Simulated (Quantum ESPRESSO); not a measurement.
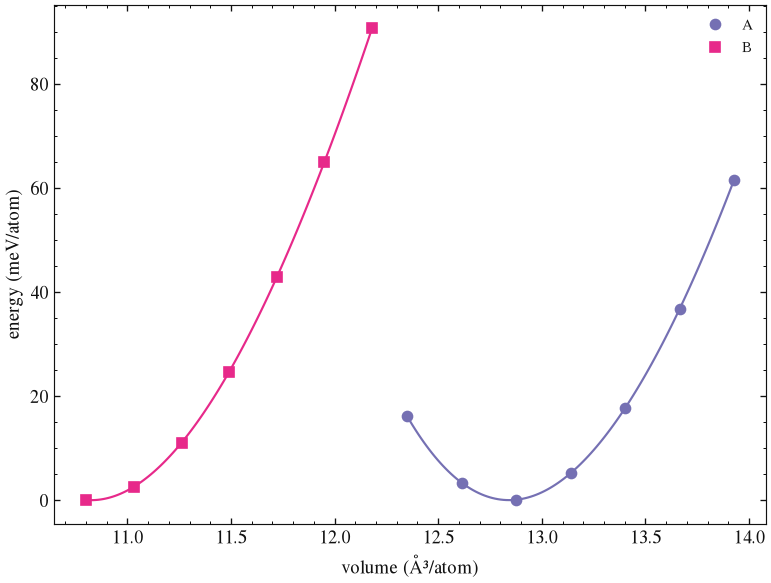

The figure compares two calculations of the energy against volume, each curve from its own zero. The first is for FeNi, space group P4/mmm (No. 123).

The cell holds 2 atoms.

Computed with Quantum ESPRESSO 7.5: plane-wave DFT, collinear spins; energies at scaled volumes of the given cell, shape and fractions fixed, counted from the fit's minimum, third-order Birch-Murnaghan fit. Level: PBEsol, collinear spin.

| setting | value |
| --- | --- |
| k mesh | 10×10×8 |
| occupations | Fermi–Dirac |
| smearing width | 0.05 eV |
| potentials | GBRV 1.5 PBEsol |
| wave cutoff | 761.9 eV |
| density cutoff | 6095 eV |

In the second, Fe is replaced by Pt on all its sites, which gives NiPt in the same structure. The second calculation uses wave cutoff 612.256 eV.

Q: Which of A and B is the second calculation, and what did the change do?

A: A. The equilibrium volume rises from 10.82 to 12.84 Å³/atom (+19 %) and the bulk modulus rises from 218 to 253 GPa (+16 %).

For FeNi, limits of the calculation: the fit and the printed pressures don't fully agree, or the minimum lies near the end of the range; shape and atomic fractions are frozen while scaling, which makes layered, chain and framework solids too stiff.

For NiPt, limits of the calculation: spin-orbit coupling left out, heavy elements; shape and atomic fractions are frozen while scaling, which makes layered, chain and framework solids too stiff.

V0 and the bulk modulus come from third-order Birch–Murnaghan fits.

Time and hardware: of two timed runs behind this (PBEsol equation of state; inputs of 2 atoms), the shorter took 3.6 min of wall time and the longer 7.5 min, on 2 MPI ranks of AMD EPYC 9R45 (Zen 5) or Arm Neoverse V2. Launch command: `OMP_NUM_THREADS=1 mpirun -n 2 pw.x -nk 2 -in pw.in > pw.out`. The hosts were shared with other jobs.
